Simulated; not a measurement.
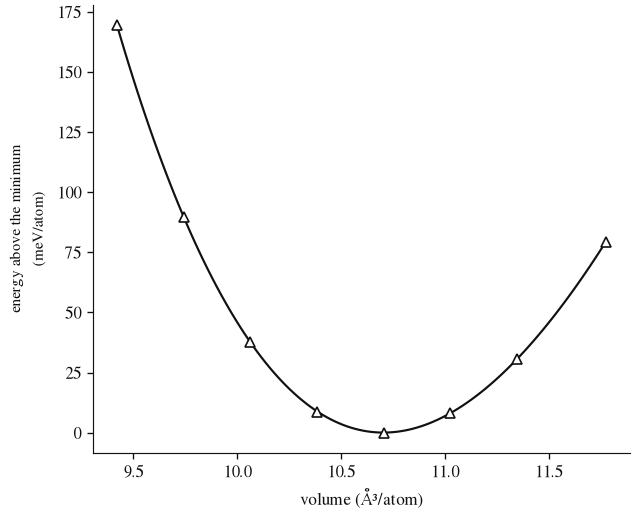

The plot gives the computed energy above the minimum against volume.

How it was computed, with an electronic-structure code: third-order Birch-Murnaghan fit to density functional energies at scaled volumes of the given relaxed cell, shape and atoms relaxed at each volume (as far as symmetry leaves them free); energies count from the fitted minimum; plane waves with PAW datasets, Γ-centred k mesh. Level: PBE, no spin polarisation.

Q: For which of these solids was it computed?
A. GaP, P6_3mc (No. 186)
B. Mn, P6_3/mmc (No. 194)
C. KCdF₃, Pm-3m (No. 221)

A: B, Mn: energy above the minimum from 0.0 meV/atom to 169.4 meV/atom, V0 10.7 Å³/atom, B0 281 GPa. The others give: GaP, energy above the minimum from 0.0 meV/atom to 91.3 meV/atom, V0 20.86 Å³/atom, B0 76.3 GPa; KCdF₃, energy above the minimum from 0.0 meV/atom to 56.9 meV/atom, V0 17.75 Å³/atom, B0 54.9 GPa.

For GaP, limits of the calculation: odd k mesh can miss points on the zone edge.

For Mn, limits of the calculation: no spin polarisation, a magnetic state may lie lower.

Timing: 23 of the runs behind this (inputs of 2 to 5 atoms) took 1.6 to 29 s of wall time each (median 15 s), on one thread of Arm Neoverse V2 or Intel Xeon Platinum 8488C (Sapphire Rapids). The hosts were shared, so the times are rough. The program was a development build.
